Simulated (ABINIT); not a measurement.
# GaP: effective mass calculation

The run: effective mass calculation of GaP (F-43m, 2 atoms in the cell). Method and program: Kohn-Sham DFT of a periodic cell, PBE, spin-orbit coupling, PseudoDojo NC FR PBE v0.4 standard (ABINIT 10.8.3).

The structure derives from an entry of the Crystallography Open Database.

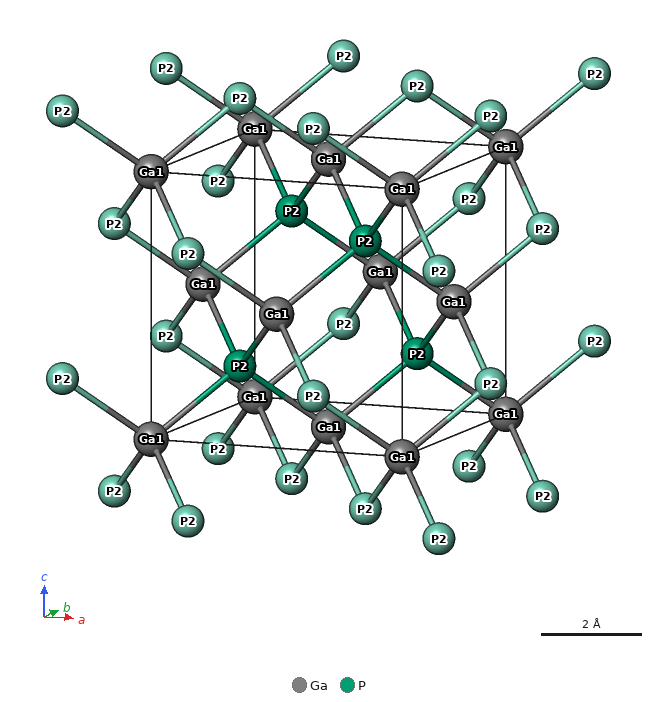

**Figure 1.** The structure (ball-and-stick view of the cell 4 times as large as that of the calculation, set on its symmetry axes, seen slightly off an axis; neighbours outside the cell are drawn fainter; atoms are numbered from 1 in the order of the input). Near neighbours in the crystal (not all of them lie inside the picture): Ga has 4 P at 2.36 Å; P has 4 Ga at 2.36 Å.

## Input
```
# Datasets
ndtset 3

# Pseudopotentials
pp_dirpath "./"
pseudos "Ga.upf, P.upf"

# Structure
acell 7.2831660764 7.2831660764 7.2831660764
rprim
     0.0000000000     0.7071067812     0.7071067812
     0.7071067812     0.0000000000     0.7071067812
     0.7071067812     0.7071067812     0.0000000000
ntypat 2
znucl 31 15
natom 2
typat 1 2
xred
            0.0            0.0            0.0
            3/4            3/4            3/4

# Plane-wave basis
ecut 36.0

# Exchange and correlation
ixc 11

# Bands and occupations
occopt 1

# Spin
nspinor 2
nspden 1
so_psp 2*1

# SCF cycle
nstep 80
diemac 6.0

# Output
iomode 3
prteig 0
prtebands 0

# Dataset 1: ground state
kptopt1 1
ngkpt1 6 6 6
nshiftk1 1
shiftk1 0.0 0.0 0.0
nband1 18
tolvrs1 1.0e-14
prtden1 1
prtwf1 0

# Datasets 2 and 3: the band edges
kptopt2 0
nkpt2 2
kpt2
  0.0 0.0 0.0
  1/2 1/2 0.0
istwfk2 2*1
nband2 24
getden2 1
kptopt3 0
nkpt3 2
kpt3
  0.0 0.0 0.0
  1/2 1/2 0.0
istwfk3 2*1
nband3 24
getden3 1

# Dataset 2: bands at fixed density
iscf2 -2
nbdbuf2 2
tolwfr2 1.0e-20
nstep2 200

# Dataset 3: effective masses
iscf3 -3
getwfk3 2
rfelfd3 2
rfdir3 1 1 1
nqpt3 1
qpt3 0.0 0.0 0.0
tolwfr3 1.0e-20
nbdbuf3 2
nstep3 200
efmas3 1
efmas_bands3 15 18 19 20
efmas_calc_dirs3 1
efmas_n_dirs3 5
efmas_dirs3
  1 0 0
  0 1 0
  0 0 1
  1 1 0
  1 1 1
efmas_ntheta3 100
prtwf3 0
prtden3 0
prtpot3 0
```

Machine: 1 thread of Arm Neoverse V1, 24 GiB of memory available, shared host.

Command:
```bash
abinit run.abi > log 2>&1
```

## Output
```
.Version 10.8.3 of ABINIT
 DATASET    1 : space group F-4 3 m (#216); Bravais cF (face-center cubic)
================================================================================
 Values of the parameters that define the memory need for DATASET  1.
     intxc =       0    ionmov =       0      iscf =       7    lmnmax =      14
     lnmax =      14     mgfft =      40  mpssoang =       5    mqgrid =    3001
     natom =       2  nloc_mem =       1    nspden =       1   nspinor =       2
    nsppol =       1      nsym =      24    n1xccc =    2501    ntypat =       2
    occopt =       1   xclevel =       2
       mpw =        2838          nfft =       64000          nkpt =          16
================================================================================
================================================================================

 DATASET    2 : space group F-4 3 m (#216); Bravais cF (face-center cubic)
================================================================================
 Values of the parameters that define the memory need for DATASET  2.
     intxc =       0    ionmov =       0      iscf =      -2    lmnmax =      14
     lnmax =      14     mgfft =      40  mpssoang =       5    mqgrid =    3001
     natom =       2  nloc_mem =       1    nspden =       1   nspinor =       2
    nsppol =       1      nsym =      24    n1xccc =    2501    ntypat =       2
    occopt =       1   xclevel =       2
       mpw =        2794          nfft =       64000          nkpt =           2
================================================================================
================================================================================

 DATASET    3 : space group F-4 3 m (#216); Bravais cF (face-center cubic)
================================================================================
 Values of the parameters that define the memory need for DATASET  3 (RF).
     intxc =       0      iscf =      -3    lmnmax =      48     lnmax =      14
     mgfft =      40  mpssoang =       5    mqgrid =    3001     natom =       2
  nloc_mem =       1    nspden =       1   nspinor =       2    nsppol =       1
      nsym =      24    n1xccc =    2501    ntypat =       2    occopt =       1
   xclevel =       2
      nfft =       64000          nkpt =           2
================================================================================
================================================================================

--------------------------------------------------------------------------------
------------- Echo of variables that govern the present computation ------------
--------------------------------------------------------------------------------
 -outvars: echo values of preprocessed input variables --------
            acell      7.2831660764E+00  7.2831660764E+00  7.2831660764E+00 Bohr
              amu      6.97230000E+01  3.09737620E+01
           diemac      6.00000000E+00
             ecut      3.60000000E+01 Hartree
           getden1          0
           getden2          1
           getden3          1
           getwfk1          0
           getwfk2          0
           getwfk3          2
             iscf1          7
             iscf2         -2
             iscf3         -3
              ixc          11
           jdtset        1    2    3
           kptopt1          1
           kptopt2          0
           kptopt3          0
         kptrlatt        6    0    0      0    6    0      0    0    6
          kptrlen1     4.36989965E+01
          kptrlen2     3.00000000E+01
          kptrlen3     3.00000000E+01
            natom           2
            nband1         18
            nband2         24
            nband3         24
           nbdbuf1          0
           nbdbuf2          2
           nbdbuf3          2
           ndtset           3
            ngfft          40      40      40
             nkpt1         16
             nkpt2          2
             nkpt3          2
             nqpt1          0
             nqpt2          0
             nqpt3          1
          nspinor           2
            nstep1         80
            nstep2        200
            nstep3        200
             nsym          24
           ntypat           2
        optdriver1          0
        optdriver2          0
        optdriver3          1
           prtden1          1
           prtden2          1
           prtden3          0
        prtebands           0
           prteig           0
            prtwf1          0
            prtwf2          1
            prtwf3          0
           rfelfd1          0
           rfelfd2          0
           rfelfd3          2
            rprim      0.0000000000E+00  7.0710678120E-01  7.0710678120E-01
                       7.0710678120E-01  0.0000000000E+00  7.0710678120E-01
                       7.0710678120E-01  7.0710678120E-01  0.0000000000E+00
           shiftk1     0.00000000E+00  0.00000000E+00  0.00000000E+00
           shiftk2     5.00000000E-01  5.00000000E-01  5.00000000E-01
           shiftk3     5.00000000E-01  5.00000000E-01  5.00000000E-01
          spgroup         216
           tolvrs1     1.00000000E-14
           tolvrs2     0.00000000E+00
           tolvrs3     0.00000000E+00
           tolwfr1     0.00000000E+00
           tolwfr2     1.00000000E-20
           tolwfr3     1.00000000E-20
            typat      1  2
           useylm1          0
           useylm2          0
           useylm3          1
           xangst      0.0000000000E+00  0.0000000000E+00  0.0000000000E+00
                       4.0878749973E+00  4.0878749973E+00  4.0878749973E+00
            xcart      0.0000000000E+00  0.0000000000E+00  0.0000000000E+00
                       7.7249641818E+00  7.7249641818E+00  7.7249641818E+00
             xred      0.0000000000E+00  0.0000000000E+00  0.0000000000E+00
                       7.5000000000E-01  7.5000000000E-01  7.5000000000E-01
            znucl       31.00000   15.00000

================================================================================

 chkinp: Checking input parameters for consistency, jdtset=   1.

 chkinp: Checking input parameters for consistency, jdtset=   2.

 chkinp: Checking input parameters for consistency, jdtset=   3.

--- !ERROR
message: |
    spin-orbit (pspso /=0 ) with NC pseudos and Ylm for nonlop (useylm = 1) not yet allowed.
...

Checking consistency of input data against itself revealed some problem(s).
So, stopping. The details of the problem(s) are given in the error file or the standard output file (= "log" file).
In parallel, the details might not even be printed there. Then, try running in sequential to see the details.

--- !ERROR
message: |
    Checking consistency of input data against itself gave 1 inconsistency.
    The details of the problem can be FOUND ABOVE (or in output or log file).
    In parallel, the details might not even be printed there. Then, try running in sequential to see the details.
...
```

## What the run reported

| quantity | value |
| --- | --- |
| outcome | refused by the program |
| space group (tolerance 0.01 Å) | F-43m (216) |

## What went wrong

The program refused the input: “spin-orbit (pspso /=0 ) with NC pseudos and Ylm for nonlop (useylm = 1) not yet allowed.”

Timing: the ABINIT run behind this (2 atoms in its input) lasted 0.4 s of wall time on one thread of Arm Neoverse V1. The machine was shared with other jobs.
